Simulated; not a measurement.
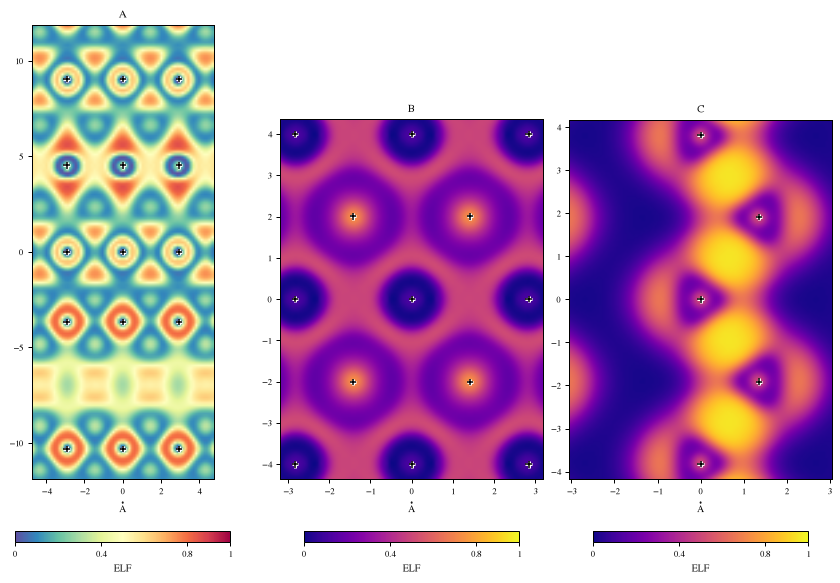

The ELF of 3 systems, each on a plane through atoms (crosses mark nuclei in the plane).

Computed with an electronic-structure code, DFT LDA, scalar-relativistic, plane waves, PAW.

System 1: AlNi, the (11̄0) plane of the conventional cell. Space group Pm-3m; a cell that goes back to a database of computed crystals (as listed there, or changed since), not necessarily the ambient phase; computed without spin polarisation.

System 2: Ti$_{4}$AlN$_{3}$, the (010) plane of the conventional cell. Space group P6₃/mmc; computed without spin polarisation.

```xyz
16
Lattice="2.9401 0.0000 0.0000 -1.4700 2.5462 0.0000 0.0000 0.0000 23.0566" Properties=species:S:1:pos:R:3 pbc="T T T"
Ti    0.0000    0.0000    3.5521
Ti    0.0000    0.0000   15.0804
Ti    0.0000    0.0000    7.9762
Ti    0.0000    0.0000   19.5045
Ti    0.0000    1.6975    1.2400
Ti    1.4701    0.8487   12.7683
Ti    0.0000    1.6975   10.2883
Ti    1.4701    0.8487   21.8166
Al    0.0000    1.6975    5.7642
Al    1.4701    0.8487   17.2925
N     0.0000    0.0000    0.0000
N     0.0000    0.0000   11.5283
N     1.4701    0.8487    2.4350
N     0.0000    1.6975   13.9633
N     1.4701    0.8487    9.0933
N     0.0000    1.6975   20.6216
```

System 3: Si, the (011) plane of the conventional cell. Space group Fd-3m; a cell that goes back to a database of computed crystals (as listed there, or changed since), not necessarily the ambient phase.

```
Si
1.0
     5.40194    0.00000    0.00000
     0.00000    5.40194    0.00000
     0.00000    0.00000    5.40194
Si
8
Direct
  0.25000 0.25000 0.25000
  0.75000 0.75000 0.25000
  0.75000 0.25000 0.75000
  0.25000 0.75000 0.75000
  0.00000 0.00000 0.00000
  0.50000 0.50000 0.00000
  0.50000 0.00000 0.50000
  0.00000 0.50000 0.50000
```

### Which map belongs to which system?

Panel A is system 2, Ti$_{4}$AlN$_{3}$: the plane holds Ti, Al and N. Panel B is system 1, AlNi: the plane holds Al and Ni. Al–Ni (2.45 Å): the ELF is about 0.40 at the midpoint. Panel C is system 3, Si: the plane holds Si. Si–Si (2.34 Å): the ELF peaks at about 0.95 between the atoms; localised, covalent bonding.

Run times: 3 timed runs behind this (LDA cell relaxation; inputs of 2 to 16 atoms) took 0.52 s to 2.1 min of wall time each, on 4 to 8 threads of various AMD EPYC and Intel Xeon processors. Launch command of the longest: `dft run input.yaml --threads 4 --pin off --max-ram 10240MiB --backend cpu --events-out ev --progress --plain --runs-dir out`. The hosts were shared, so the times are rough. The program was a development build.
